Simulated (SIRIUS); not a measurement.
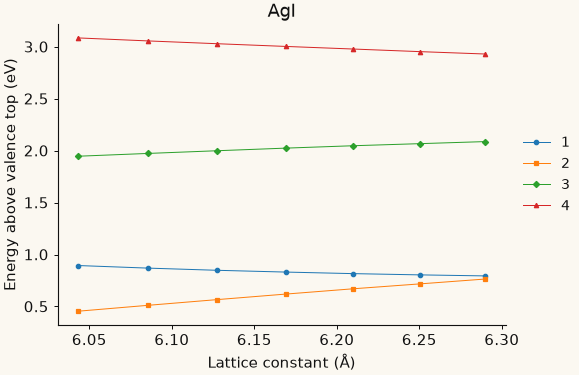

Lowest conduction level at each named k point, counted from the valence-band top at L. The curves are numbered.

System: rocksalt AgI, space group Fm-3m (No. 225), 2 atoms in the primitive cell. The cell is scaled uniformly. SIRIUS 7.12.0; PBEsol, all-electron FP-LAPW, no spin polarisation, no spin-orbit coupling, 8×8×8 k mesh, Fermi-Dirac smearing of 0.05 eV.

Which curve belongs to which k point: K, W, X and Γ?

1 is Γ; 2 is X; 3 is K; 4 is W. X rises by 0.31 eV, Γ falls by 0.10 eV, K rises by 0.14 eV and W falls by 0.15 eV.

What are the deformation potentials dE/d ln V?

Straight lines against ln V have slopes of +2.6 eV at X, −0.8 eV at Γ, +1.2 eV at K and −1.3 eV at W.

Spin-orbit coupling is left out, which matters for I. LDA, GGA and most meta-GGA functionals understate gaps. The usual form of AgI is wurtzite or zincblende.

Cost: 7 timed runs behind this (PBEsol equation of state; inputs of 2 atoms) took 70 to 77 s of wall time each (median 75 s), on one thread of Arm Neoverse V1. The hosts were shared with other jobs, which can slow a run.
